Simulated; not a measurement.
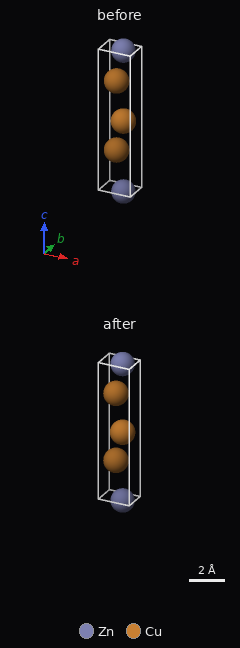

The structure of a crystal of ZnCu3 (set up in P-6m2) before (top) and after (bottom) a relaxation, at one scale.

A spheres-only model of the cell of the calculation, seen slightly off an axis.

Case: relaxed again under DFT LDA, scalar-relativistic, plane waves, PAW.

Level of theory: DFT LDA, scalar-relativistic, plane waves, PAW.

Input
```yaml
crystal:
  lattice:
    - [2.6148699492, 0.0, 0.0]
    - [-1.3074349746, 2.2645438036, 0.0]
    - [0.0, 0.0, 8.4500191545]
  atoms:
    - { symbol: Zn, position: [0.6666666667, 0.3333333333, 0.0] }
    - { symbol: Cu, position: [0.6666666667, 0.3333333333, 0.5] }
    - { symbol: Cu, position: [0.3333333333, 0.6666666667, 0.2548694969] }
    - { symbol: Cu, position: [0.3333333333, 0.6666666667, 0.7451305031] }
basis:
  ecutwfc: 420
kpoints:
  mp_grid: { grid: [18, 18, 6] }
hamiltonian:
  xc: lda
scf:
  occupations: { method: gaussian, width: 0.1 }
output:
  forces: true
  stress: true
  eigenvalues: true
relax:
  adjacent_minimum: "off"
  f_tol: 0.005
  max_steps: 50
  cell: { stress_tol: 0.05 }
```

Launched with:
```bash
dft run input.yaml --threads 1 --pin off --max-ram 2560MiB --backend cpu --events-out ev --progress --plain --runs-dir out
```

Summarise the run.

The atoms keep their places relative to the cell (all moves are under 0.005 Å). Cell: a = b 2.615 → 2.532 Å (−3.2 %), c 8.450 → 8.182 Å (−3.2 %). Volume −9.2 %. Some distances before and after: Zn1–Cu3 2.630 → 2.545 Å, Cu2–Cu2 2.615 → 2.532 Å, Zn1–Zn1 2.615 → 2.532 Å, Cu2–Cu3 2.563 → 2.484 Å. The space group stays P-6m2 (No. 187). Over 3 accepted moves (4 points after the start) the energy falls by 0.203 eV per cell of the calculation. The largest force component goes from 0.064 to 0.002 eV/Å. The pressure goes from −12.78 to 0.00 GPa. At 1 point the geometry stayed and the basis and grid were re-selected for the new cell (energy shift of 2.7 meV per cell of the calculation at most each time). The run took 2.4 min on 1 thread of Arm Neoverse V2, on a shared host, peak memory 0.49 GiB.
